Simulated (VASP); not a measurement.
# Energy of Pb along an even scaling of the cell

System: Pb (Im-3m, 1 atom in the cell).
Method: Kohn-Sham DFT of a periodic cell, PBEsol, VASP PAW PBE potentials, recommended, no spin polarisation (VASP 6.6.1).

The 7 runs differ only in the geometry, by an even scaling of the cell at fixed fractional positions. The structure derives from a Materials Project entry.

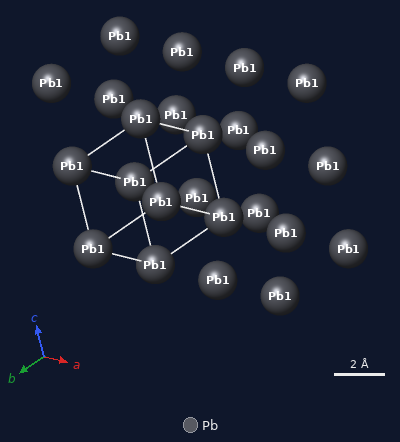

Figure 1. The structure of run 4 (spheres-only view of the cell of the calculation, repeated 3 × 1 × 2, seen at an oblique angle; atoms are numbered from 1 in the order of the input).

### INCAR of run 4
```
SYSTEM = Pb
PREC = Accurate
ENCUT = 520
EDIFF = 1E-7
ISMEAR = -1
SIGMA = 0.05
LREAL = .FALSE.
LASPH = .TRUE.
NELM = 100
ALGO = Normal
ISIF = 2
LWAVE = .FALSE.
LCHARG = .TRUE.
GGA = PS
LELF = .TRUE.
LVHAR = .TRUE.
NBANDS = 13
```

### KPOINTS of run 4
```
regular mesh
0
G
  9 9 9
  0 0 0
```

### POSCAR of run 4
```
Pb
1.0
   -1.9796595667      1.9796595667      1.9796595667
    1.9796595667     -1.9796595667      1.9796595667
    1.9796595667      1.9796595667     -1.9796595667
Pb
1
Direct
    0.0000000000      0.0000000000      0.0000000000
```

Command:
```bash
cat potpaw_PBE.64/Pb_d/POTCAR > POTCAR
mpirun -np 1 vasp_std > vasp.out
```

Lattice vectors (Å) and fractional positions of run 4:
```
  -1.979660    1.979660    1.979660
   1.979660   -1.979660    1.979660
   1.979660    1.979660   -1.979660
Pb  0.000000  0.000000  0.000000
```

Run 3 has the same physical settings and fractional positions; its lattice vectors (Å) are:
```
  -1.966373    1.966373    1.966373
   1.966373   -1.966373    1.966373
   1.966373    1.966373   -1.966373
```

### Results, with one run withheld

| run | volume per atom (Å³) | free energy per atom, from the lowest run given (meV) | pressure (GPa) |
| --- | --- | --- | --- |
| 1 | 29.172 | 1.18 | 0.74 |
| 2 | 29.792 | 0.00 | −0.31 |
| 3 | 30.413 | ? | ? |
| 4 | 31.034 | 8.63 | −2.03 |
| 5 | 31.654 | 17.50 | −2.72 |
| 6 | 32.275 | 28.84 | −3.31 |
| 7 | 32.896 | 42.33 | −3.82 |

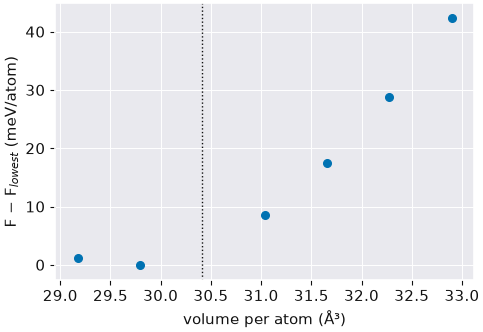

Figure 2. Free energy per atom of the runs given; the dotted line marks run 3.

Estimate the energy of run 3 from the others.

A cubic polynomial in V^(−2/3) (the Birch–Murnaghan form), fitted to the 6 runs given, misses them by at most 0.01 meV per atom. With x = V^(−2/3) − 0.10114 Å⁻², it reads F = 9.3227 − 5757.6 x + 8.5349e+05 x² + 8.2409e+06 x³ (meV per atom). At run 3 it gives 2.65 meV per atom, and the run itself gives 2.65. The slope of the fit gives a pressure −dF/dV of −1.14 GPa there, and the run prints −1.22 GPa. The two needn't agree exactly: the fit is approximate, and the printed stress carries an error of its own. The fit has its minimum at 29.661 Å³ per atom, where V d²F/dV² gives 48.8 GPa: the bulk modulus at this level, since symmetry fixes the shape and the positions.

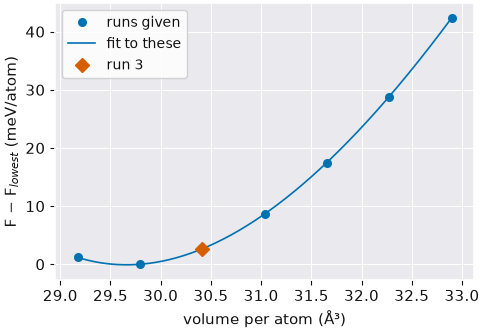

Figure 3. The fit and the withheld run.

### OSZICAR and lines of OUTCAR (run 3)
```
N       E                     dE             d eps       ncg     rms          rms(c)
DAV:   1     0.101568289972E+03    0.10157E+03   -0.71344E+03   925   0.123E+03
DAV:   2     0.786152752748E+00   -0.10078E+03   -0.97927E+02   950   0.299E+02
DAV:   3    -0.385423097945E+01   -0.46404E+01   -0.46248E+01  1134   0.699E+01
DAV:   4    -0.395960546429E+01   -0.10537E+00   -0.10535E+00  1079   0.114E+01
DAV:   5    -0.396422709135E+01   -0.46216E-02   -0.46215E-02  1217   0.220E+00    0.594E-01
DAV:   6    -0.394933865038E+01    0.14888E-01   -0.19675E-02  1140   0.247E+00    0.285E-01
DAV:   7    -0.394571384543E+01    0.36248E-02   -0.81843E-03  1168   0.147E+00    0.968E-02
DAV:   8    -0.394550537498E+01    0.20847E-03   -0.49343E-04  1350   0.372E-01    0.114E-02
DAV:   9    -0.394550281816E+01    0.25568E-05   -0.13107E-05  1173   0.665E-02    0.489E-03
DAV:  10    -0.394550298637E+01   -0.16821E-06   -0.10796E-06  1115   0.148E-02    0.174E-04
DAV:  11    -0.394550296383E+01    0.22544E-07   -0.24393E-08   670   0.156E-03
   1 F= -.39455030E+01 E0= -.39431589E+01  d E =-.468813E-02
[... from OUTCAR:]
  free energy    TOTEN  =        -3.94550296 eV
  energy without entropy =       -3.94081483  energy(sigma->0) =       -3.94315890
 E-fermi :   7.1036     XC(G=0): -10.3328     alpha+bet :-12.2133
  free  energy   TOTEN  =        -3.9455029638 eV
  energy  without entropy=       -3.9408148326  energy(sigma->0) =       -3.94315890
```

Notes: Spin–orbit coupling is left out, which matters for Pb.

Wall-clock times: PBEsol equation of state (4 runs), 5.3 to 5.7 s each; PBEsol single point, 6.2 s. They ran on one MPI rank of Intel Xeon 6975P-C (Granite Rapids). Each time covers all that its run computed. The hosts were shared, so the times are rough.
